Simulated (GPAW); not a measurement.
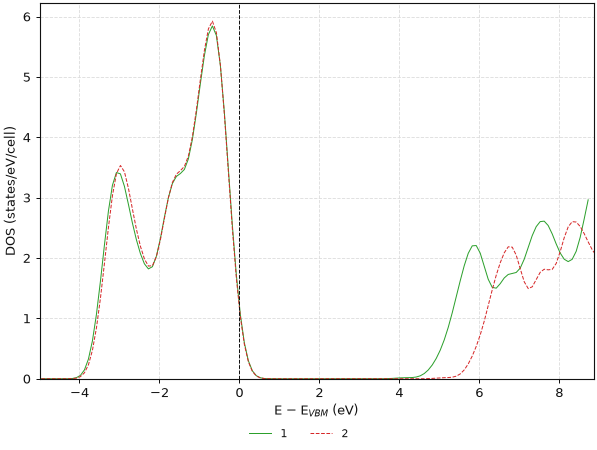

Total densities of states of CdI2-type MgBr₂, space group P-3m1 (No. 164), 3 atoms in the cell (a = 3.810 Å, c = 6.260 Å (hexagonal axes)), by two methods on the same cell. The DOS curves are built from the levels of the k mesh with Gaussians 0.55 eV wide, which also blur the band edges; ripples of that width can come from the mesh. Each is counted from its own valence-band top.

Q: Which curve is which? The methods: PBEsol, r2SCAN.

A: 1 is PBEsol; 2 is r2SCAN. PBEsol gives a gap of 4.13 eV and r2SCAN gives a gap of 5.12 eV.

Settings. PBEsol: PAW data sets generated in the run's folder for this functional, no spin polarisation, no spin-orbit coupling, 7×7×4 k mesh, 800 eV cutoff, Fermi-Dirac smearing of 0.05 eV (GPAW). r2SCAN: GPAW PAW data sets (gpaw-data 1.2.1), no spin polarisation, no spin-orbit coupling, 7×7×4 k mesh, 800 eV cutoff, Fermi-Dirac smearing of 0.05 eV (GPAW 26.7.0).

Gaps are the smallest over all k points computed. The cell's inner coordinates are idealised or old. Spin-orbit coupling is left out, which matters for Br. LDA, GGA and most meta-GGA functionals understate gaps. r2SCAN: the PAW data sets were made with another functional.

Wall time of the runs with 3 atoms in the input: PBEsol band structure, 53 s on one thread of Intel Xeon 6975P-C (Granite Rapids); r2SCAN band structure, 5.8 min on one thread of Arm Neoverse V2. Each time covers all that its run computed. The hosts were shared with other jobs, which can slow a run.
